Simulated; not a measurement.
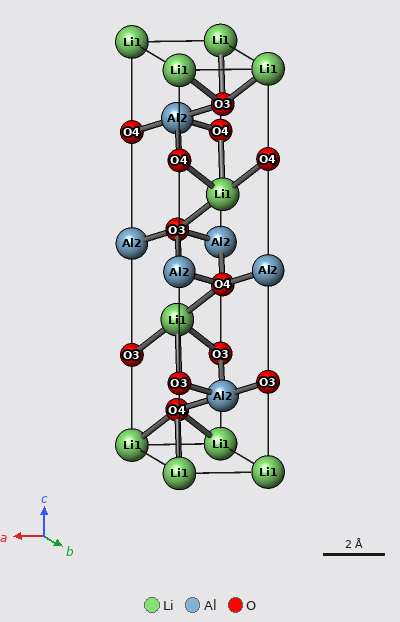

Fig. 1: The structure as given in the input (ball-and-stick view of the cell 3 times as large as that of the calculation, set on its symmetry axes, seen at an oblique angle; atoms are numbered from 1 in the order of the input).

## What a change does: single-point calculation on LiAlO2

System: LiAlO2 (R-3m, 4 atoms in the cell).
Method of run 1: DFT PBEsol, scalar-relativistic, plane waves, PAW, no spin polarisation.

The structure derives from a Materials Project entry. Text and figures count atoms from 1; the logs count them from 0 in places.

### Input file, run 1
```yaml
crystal:
  lattice:
    - [1.4583044166, 0.8419524475, 4.7723492494]
    - [-1.4583044166, 0.8419524475, 4.7723492494]
    - [0.0, -1.6839048949, 4.7723492494]
  atoms:
    - { symbol: Li, position: [0.0, 0.0, 0.0] }
    - { symbol: Al, position: [0.5, 0.5, 0.5] }
    - { symbol: O, position: [0.2235800225, 0.2235800225, 0.2235800225] }
    - { symbol: O, position: [0.7764199775, 0.7764199775, 0.7764199775] }
basis:
  ecutwfc: 420
kpoints:
  mp_grid: { grid: [9, 9, 9] }
hamiltonian:
  xc: pbesol
scf:
  occupations: { method: gaussian, width: 0.02 }
output:
  forces: true
  stress: true
  eigenvalues: true
```

Launched with:
```bash
dft run input.yaml --threads 1 --pin off --max-ram 1331MiB --backend cpu --events-out ev --progress --plain --runs-dir out
```

Hardware: 1 thread of an Arm (aarch64) CPU, shared host.

### Output, shortened to warnings, some set-up lines, iterations and results (run 1)
```
Basis set: ecut = 420 eV, 675 PW (Γ), FFT grids on a1−a3, a2−a3, a3, exchange–correlation on 40×40×72 points (8 copies of the dense FFT grid, shifted against one another)
Symmetry: 12 space group operations
k-points: 85 of 729
Initial density: superposition of atomic densities (neutral atoms: chi_scale 0, normalization atom), corrected by the library's trained network
[...]
SCF iter   1: F=—  HF=-1854.356302 eV  |F-HF|=—  |Δ(HF+E_count)|=         —  Δρ=1.36e-2  dr2=5.73e-2  ethr=1.77e-3  ⟨swp⟩=6.0  Hψ=6658  notcnv=0
SCF iter   2: F=—  HF=-1854.340624 eV  |F-HF|=—  |Δ(HF+E_count)|=   1.57e-2  Δρ=2.02e-3  dr2=1.58e-3  ethr=3.19e-4  ⟨swp⟩=3.0  Hψ=2647  notcnv=0
SCF iter   3: F=—  HF=-1854.340345 eV  |F-HF|=—  |Δ(HF+E_count)|=   2.79e-4  Δρ=6.49e-4  dr2=8.78e-5  ethr=8.79e-6  ⟨swp⟩=2.4  Hψ=1745  notcnv=0
SCF iter   4: F=—  HF=-1854.340381 eV  |F-HF|=—  |Δ(HF+E_count)|=   3.63e-5  Δρ=3.40e-5  dr2=2.85e-7  ethr=4.88e-7  ⟨swp⟩=1.9  Hψ=1815  notcnv=0
SCF iter   5: F=-1854.340381 eV  HF=-1854.340381 eV  |F-HF|=8.78e-9  |Δ(HF+E_count)|=   3.61e-8  Δρ=7.32e-6  dr2=2.14e-8  ethr=1.58e-9  ⟨swp⟩=2.0  Hψ=1630  notcnv=0
SCF iter   6: F=-1854.340381 eV  HF=-1854.340381 eV  |F-HF|=1.29e-10  |Δ(HF+E_count)|=   1.01e-9  Δρ=1.45e-6  dr2=4.46e-10  ethr=1.19e-10  ⟨swp⟩=2.0  Hψ=3320  notcnv=0
SCF 1 converged in 6 iterations: F = -1854.340381 eV  dr2 = 4.46e-10
SCF converged after 6 iterations
Free energy (F): -1854.340381 eV
Harris-Foulkes:  -1854.340381 eV  (|F-HF|=1.29e-10)
Internal energy: -1854.340381 eV  (E = F + TS)
E sigma→0 (E₀):  -1854.340381 eV
Fermi energy:    8.359005 eV
--- Per-component energies (eV) ---
  E_band       = -81.067042
  E_kinetic    = 407.190054
  E_local      = -868.124038  (includes V_loc(G=0)·N_el)
  E_nonlocal   = 73.195914
  E_hartree    = 315.217335
  E_xc         = -199.935890
  E_vxc        = -235.509958  (∫ρ·V_xc dr)
  E_paw        = -780.379480  (= ΣΔE_a)
  E_vpaw       = -88.258864  (= ΣTr[D̂ρ^β])
  E_aug_tail   = 0.005170  (compensation charges beyond the density's cutoff)
  E_ewald      = -801.599161
  E_core_change = 0.089715  (= ΣΔE_core)
  E_smearing   = -0.000000  (= −TS)
  E_closure    = 0.000000  (closes the sum)
  Σ components = -1854.340381   (vs F -1854.340381, Δ=0.00e0)
--- Forces (eV/Å), atoms counted from 1 ---
  atom   1  Li     0.00000000     0.00000000     0.00000000
  atom   2  Al    -0.00000000     0.00000000     0.00000000
  atom   3  O      0.00000000     0.00000000     4.21833218
  atom   4  O      0.00000000    -0.00000000    -4.21833218
  max |Σ_I F_I| component: 5.50e-32 eV/Å
--- Stress (GPa, compression-positive) ---
        0.225908       0.000000       0.000000
        0.000000       0.225908       0.000000
        0.000000       0.000000      18.324899
  P = ⅓ Tr σ = 6.2589 GPa (62.589 kbar)
```

For run 2 the input was changed thus:
```diff
-  mp_grid: { grid: [9, 9, 9] }
+  mp_grid: { grid: [9, 8, 10] }
+  max_iter: 75
```

Predict how the results change.

The free energy of run 2 is 0.02 meV per atom lower, which comes mainly from the change of mesh; a solver setting shouldn't move a converged energy. The number of SCF iterations is the same. The irreducible k-points go from 85 to 362.

### Output, shortened to warnings, some set-up lines, iterations and results (run 2)
```
Warning: crystal.symmetry: narrowed to the stabiliser of the k-point mesh — unitary ops 12 → 2; excluded 10 operations that carry a point of the 9×8×10 mesh (shift [0, 0, 0]) off the mesh (the run samples exactly the mesh kpoints.mp_grid names, as under crystal.symmetry.detect: false, and its converged state has the mesh's symmetry, not the crystal's; ε∞, the Born charges and the force constants …
Basis set: ecut = 420 eV, 675 PW (Γ), FFT grids on a1−a3, a2−a3, a3, exchange–correlation on 40×40×72 points (8 copies of the dense FFT grid, shifted against one another)
Symmetry: 2 space group operations
k-points: 362 of 720
Initial density: superposition of atomic densities (neutral atoms: chi_scale 0, normalization atom), corrected by the library's trained network
[...]
SCF iter   1: F=—  HF=-1854.356375 eV  |F-HF|=—  |Δ(HF+E_count)|=         —  Δρ=1.36e-2  dr2=5.73e-2  ethr=1.77e-3  ⟨swp⟩=6.0  Hψ=28191  notcnv=0
SCF iter   2: F=—  HF=-1854.340690 eV  |F-HF|=—  |Δ(HF+E_count)|=   1.57e-2  Δρ=2.02e-3  dr2=1.58e-3  ethr=3.19e-4  ⟨swp⟩=3.0  Hψ=11351  notcnv=0
SCF iter   3: F=—  HF=-1854.340411 eV  |F-HF|=—  |Δ(HF+E_count)|=   2.79e-4  Δρ=6.49e-4  dr2=8.80e-5  ethr=8.77e-6  ⟨swp⟩=2.4  Hψ=7439  notcnv=0
SCF iter   4: F=—  HF=-1854.340447 eV  |F-HF|=—  |Δ(HF+E_count)|=   3.65e-5  Δρ=3.45e-5  dr2=3.11e-7  ethr=4.89e-7  ⟨swp⟩=2.0  Hψ=7926  notcnv=0
SCF iter   5: F=-1854.340447 eV  HF=-1854.340447 eV  |F-HF|=9.36e-9  |Δ(HF+E_count)|=   2.73e-8  Δρ=7.68e-6  dr2=2.34e-8  ethr=1.73e-9  ⟨swp⟩=2.0  Hψ=6881  notcnv=0
SCF iter   6: F=-1854.340447 eV  HF=-1854.340447 eV  |F-HF|=2.85e-10  |Δ(HF+E_count)|=   1.01e-9  Δρ=1.45e-6  dr2=3.40e-10  ethr=1.30e-10  ⟨swp⟩=2.0  Hψ=14171  notcnv=0
SCF 1 converged in 6 iterations: F = -1854.340447 eV  dr2 = 3.40e-10
SCF converged after 6 iterations
Free energy (F): -1854.340447 eV
Harris-Foulkes:  -1854.340447 eV  (|F-HF|=2.85e-10)
Internal energy: -1854.340447 eV  (E = F + TS)
E sigma→0 (E₀):  -1854.340447 eV
Fermi energy:    8.363989 eV
--- Per-component energies (eV) ---
  E_band       = -81.067073
  E_kinetic    = 407.188611
  E_local      = -868.123820  (includes V_loc(G=0)·N_el)
  E_nonlocal   = 73.197130
  E_hartree    = 315.217261
  E_xc         = -199.935534
  E_vxc        = -235.509494  (∫ρ·V_xc dr)
  E_paw        = -780.379818  (= ΣΔE_a)
  E_vpaw       = -88.259223  (= ΣTr[D̂ρ^β])
  E_aug_tail   = 0.005170  (compensation charges beyond the density's cutoff)
  E_ewald      = -801.599161
  E_core_change = 0.089715  (= ΣΔE_core)
  E_smearing   = -0.000000  (= −TS)
  E_closure    = 0.000000  (closes the sum)
  Σ components = -1854.340447   (vs F -1854.340447, Δ=0.00e0)
--- Forces (eV/Å), atoms counted from 1 ---
  atom   1  Li     0.00000000     0.00000000     0.00000000
  atom   2  Al     0.00000000     0.00000000     0.00000000
  atom   3  O      0.00003812     0.00001805     4.21835586
  atom   4  O     -0.00003812    -0.00001805    -4.21835586
  max |Σ_I F_I| component: 0.00e0 eV/Å
--- Stress (GPa, compression-positive) ---
        0.224634      -0.000205       0.000204
       -0.000205       0.224832      -0.000029
        0.000204      -0.000045      18.325731
  P = ⅓ Tr σ = 6.2584 GPa (62.584 kbar)
```

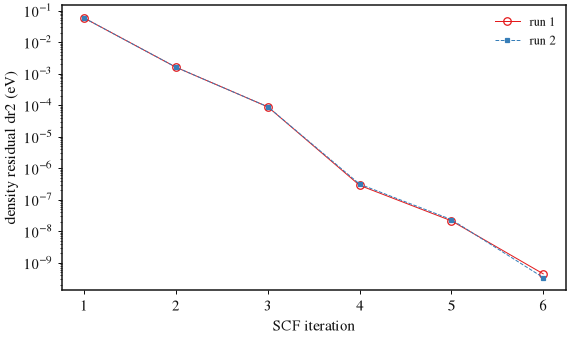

Fig. 2: Convergence of the two runs: density residual dr2 against the SCF iteration. Run 1 takes 6 iterations in all, and run 2 takes 6.

### The two runs side by side

```tsv
quantity	run 1	run 2
outcome	converged	converged
free energy per atom (eV)	−463.5851	−463.5851
gap on the mesh (eV)	4.79	4.78
pressure (GPa)	6.26	6.26
largest force (eV/Å)	4.218	4.218
SCF iterations	6	6
irreducible k-points	85	362
plane waves at Γ	675	675
wall time (shared host)	2.1 s	8.1 s
```

For run 2: The input was spoiled on purpose: a mesh that breaks the symmetry (`kpoints.mp_grid.grid`). It hardly changed the energy here: the run converged to that of the sound run within 1 meV per atom. Warnings: the k-point mesh lowers the symmetry that the run can use.
